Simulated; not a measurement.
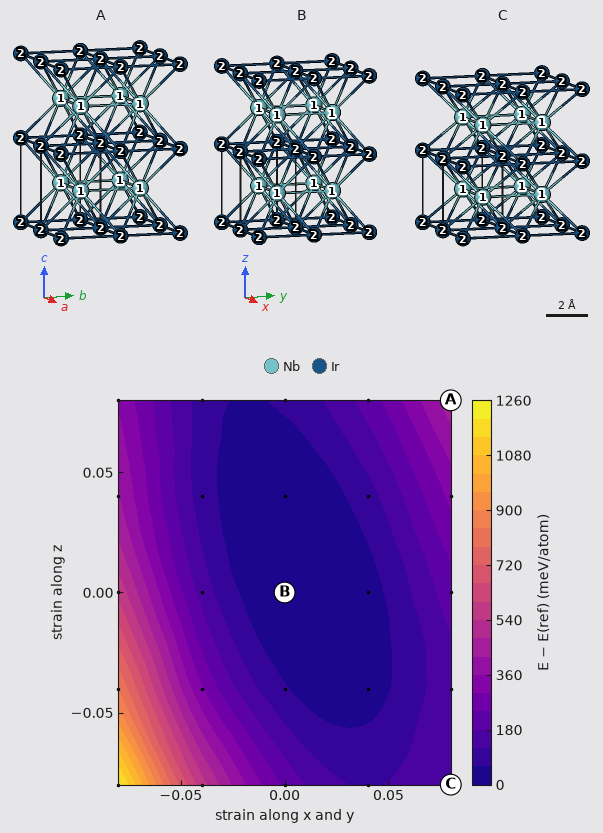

Energy scan for a crystal of NbIr (P4/mmm), in which the cell is strained equally along x and y and separately along z, with the atoms kept at their fractional coordinates. x, y and z are the Cartesian axes of the input. The map is interpolated between the computed points (dots). The lettered frames are marked on it. A ball-and-stick model of the cell of the calculation, repeated 2 × 2 × 2 with one cell outlined, seen slightly off an axis.

The calculation used DFT PBE, scalar-relativistic, plane waves, PAW. (plane-wave cutoff 420 eV; k-point mesh 16 × 16 × 12; occupations gaussian; smearing width 0.15 eV; no spin polarisation). Energies (free energies at the smearing named) are counted from the cell as listed in its source, which wasn't relaxed.

> Where is the lowest point of the map, and what else does it tell?

In pairs of (strain along x and y; strain along z): the lowest computed point lies at (0.000, 0.000) (0 meV/atom), the highest at (−0.080, −0.080) (1213 meV/atom). The valley is tilted: raising the in-plane strain is made harder by raising the strain along z. Over the ranges scanned the energy rises more along the first axis, the in-plane strain. The pressure runs from −33.2 GPa at (0.080, 0.080) to 129.3 GPa at (−0.080, −0.080). The frames lie at A (0.080, 0.080): 455 meV/atom, B (0.000, 0.000): 0 meV/atom, C (0.080, −0.080): 170 meV/atom.

Cost: 25 of the runs behind this (PBE single point; inputs of 2 atoms) took 1.9 to 3.4 s of wall time each (median 2.4 s), on one thread (processor not recorded). The program was a development build.
